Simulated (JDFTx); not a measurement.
**V: 7 runs along one coordinate**

System: V (Im-3m, 1 atom in the cell).
Method: Kohn-Sham DFT of a periodic cell, PBE, PseudoDojo-SR-PBE-0.5-standard, spin-polarised (JDFTx 1.7.0 (patched build)).

The 7 runs differ only in the geometry, by an even scaling of the cell at fixed fractional positions. The structure derives from an entry of the Crystallography Open Database.

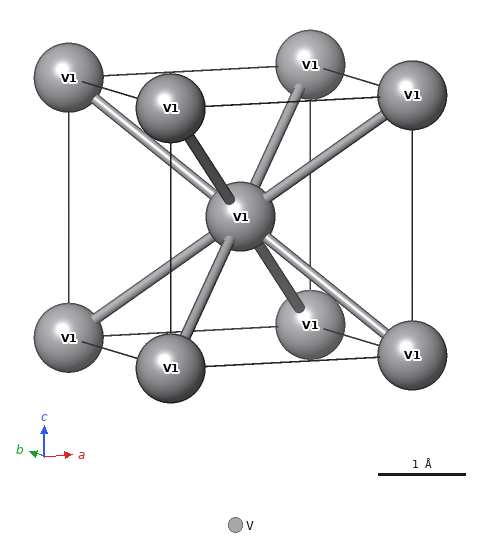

Figure 1. The structure of run 4 (ball-and-stick view of the cell 2 times as large as that of the calculation, set on its symmetry axes, seen slightly off an axis; atoms are numbered from 1 in the order of the input).

**Input of run 4**
```
lattice \
   -2.8617067568     2.8617067568     2.8617067568 \
    2.8617067568    -2.8617067568     2.8617067568 \
    2.8617067568     2.8617067568    -2.8617067568
coords-type Lattice
ion V      0.0000000000     0.0000000000     0.0000000000 1

ion-species pseudo/V.upf
elec-cutoff 42
elec-ex-corr gga-PBE
kpoint-folding 12 12 12
elec-smearing Fermi 0.0018374661
elec-n-bands 13
spintype z-spin
initial-magnetic-moments V 2
elec-initial-magnetization 2 no
electronic-SCF nIterations 100 energyDiffThreshold 1e-08
electronic-minimize nIterations 30 energyDiffThreshold 1e-7
forces-output-coords Cartesian

dump-name run.$VAR
dump End Ecomponents EigStats BandEigs Kpoints Forces Stress
```

Command:
```bash
jdftx -c 1 -i V.in -o V.out
```

Lattice vectors (Å) and fractional positions of run 4:
```
  -1.514350    1.514350    1.514350
   1.514350   -1.514350    1.514350
   1.514350    1.514350   -1.514350
V   0.000000  0.000000  0.000000
```

Run 6 differs from it as follows:
```diff
-   -2.8617067568     2.8617067568     2.8617067568 \
-    2.8617067568    -2.8617067568     2.8617067568 \
-    2.8617067568     2.8617067568    -2.8617067568
+   -2.8993651117     2.8993651117     2.8993651117 \
+    2.8993651117    -2.8993651117     2.8993651117 \
+    2.8993651117     2.8993651117    -2.8993651117
```

**Results, with one run withheld**

```tsv
run	volume per atom (Å³)	free energy per atom, from the lowest run given (meV)	pressure (GPa)
1	13.058	6.72	5.92
2	13.336	0.00	1.84
3	13.613	0.01	−1.84
4	13.891	6.18	−5.25
5	14.169	17.93	−8.29
6	14.447	?	?
7	14.725	56.10	−13.56
```

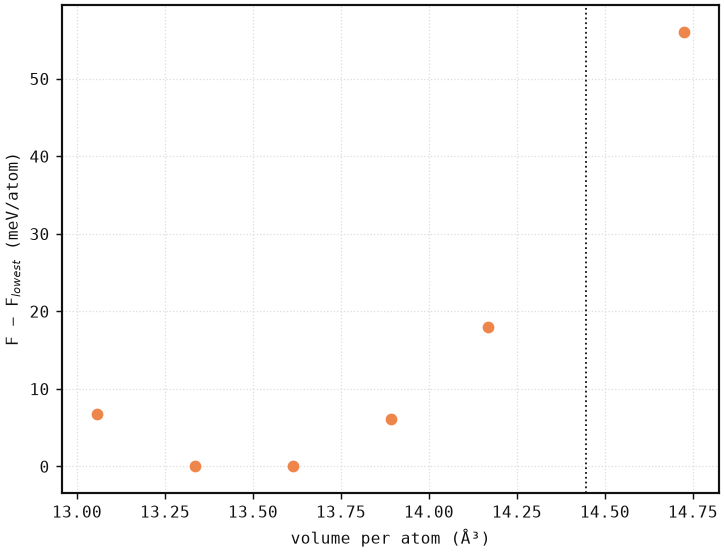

Figure 2. Free energy per atom of the runs given; the dotted line marks run 6.

Fit the runs given and predict run 6.

A cubic polynomial in V^(−2/3) (the Birch–Murnaghan form), fitted to the 6 runs given, misses them by at most 0.01 meV per atom. With x = V^(−2/3) − 0.17397 Å⁻², it reads F = 3.0539 − 2906.9 x + 5.4961e+05 x² − 3.7907e+05 x³ (meV per atom). At run 6 it gives 34.72 meV per atom, and the run itself gives 34.74. The slope of the fit gives a pressure −dF/dV of −11.04 GPa there, and the run prints −11.07 GPa. The fit has its minimum at 13.472 Å³ per atom, where V d²F/dV² gives 180 GPa: the bulk modulus at this level, since symmetry fixes the shape and the positions.

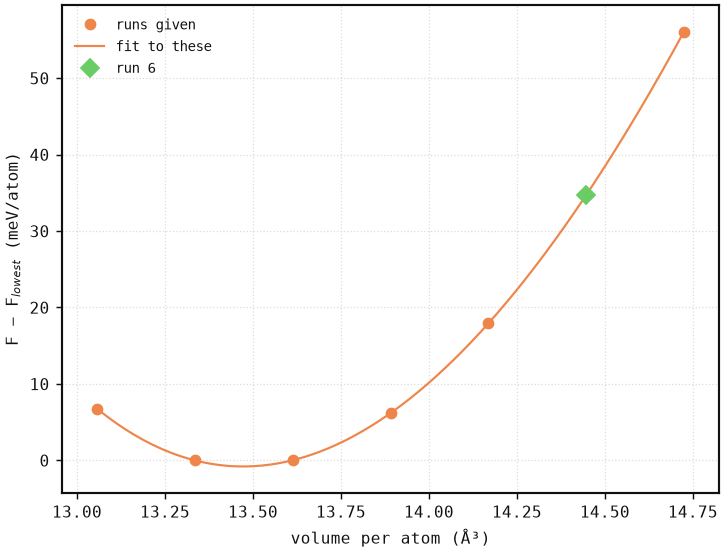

Figure 3. The fit and the withheld run.

**Some lines of the output (run 6)**
```
[...]
unit cell volume = 97.4919
     Etot =      -71.4790416351699633
        F =      -71.4797153109256129
	HOMO-LUMO gap: +0.000599
	Optical gap  : +0.012658 at state 120 ( [ +0.166667 +0.250000 -0.250000 ] spin -1 )
```

Timing: 7 timed runs behind this (PBE equation of state) needed 66 to 80 s of wall time each (median 71 s), on one thread of Arm Neoverse V1. The hosts were shared with other jobs.
